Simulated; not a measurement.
```yaml
crystal:
  lattice:
    - [5.01176, 0.00000, 0.00000]
    - [0.00000, 5.01176, 0.00000]
    - [0.00000, 0.00000, 5.01176]
  atoms:
    - { symbol: La, position: [0.00000, 0.00000, 0.00000] }
    - { symbol: Bi, position: [0.50000, 0.00000, 0.50000] }
    - { symbol: Bi, position: [0.00000, 0.50000, 0.50000] }
    - { symbol: Bi, position: [0.50000, 0.50000, 0.00000] }
```

Space group Pm-3m. The cell comes from a database of computed structures, not from a measurement.

Level of theory: DFT PBE, scalar-relativistic, plane waves, PAW.

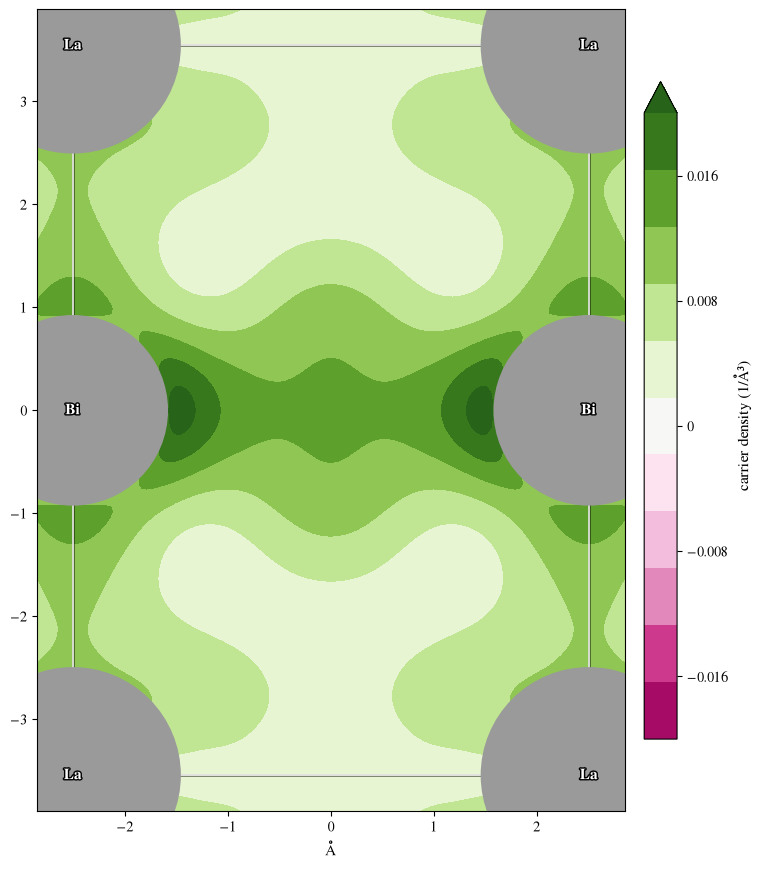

LaBi₃. Where the hole sits when 0.1 electron is taken from the 4-atom cell of the calculation (uniform compensating background, atoms fixed); the change of density for each carrier, counted positive where the carrier is: a map on the (110) plane of the conventional cell, with grey discs over the atomic cores. Cores are masked to 1.0 Å (La) and 0.9 Å (Bi).

In a PAW calculation such maps are meaningful between the atoms, not at the nuclei.

### Where does the doped charge go?

The hole is spread through the whole cell, and no element is preferred much beyond its share of the volume, though the map shows lobes and thin regions outside the cores.
- Over the whole cell, outside the cores, it is densest 1.1 Å from a bismuth nucleus.
- The counter-flow of charge adds up to under 0.1 e for each carrier.
- These are shares of the net change, screening included; the states that take the carrier can be more concentrated.

Of two timed runs behind this (inputs of 4 atoms), the shorter took 34 s of wall time and the longer 37 s, on one thread of Arm Neoverse N1. Launch command: `dft run input.yaml --threads 1 --pin off --max-ram 2560MiB --backend cpu --events-out ev --progress --plain --runs-dir out`. The hosts were shared, so the times are rough. The program was a development build.
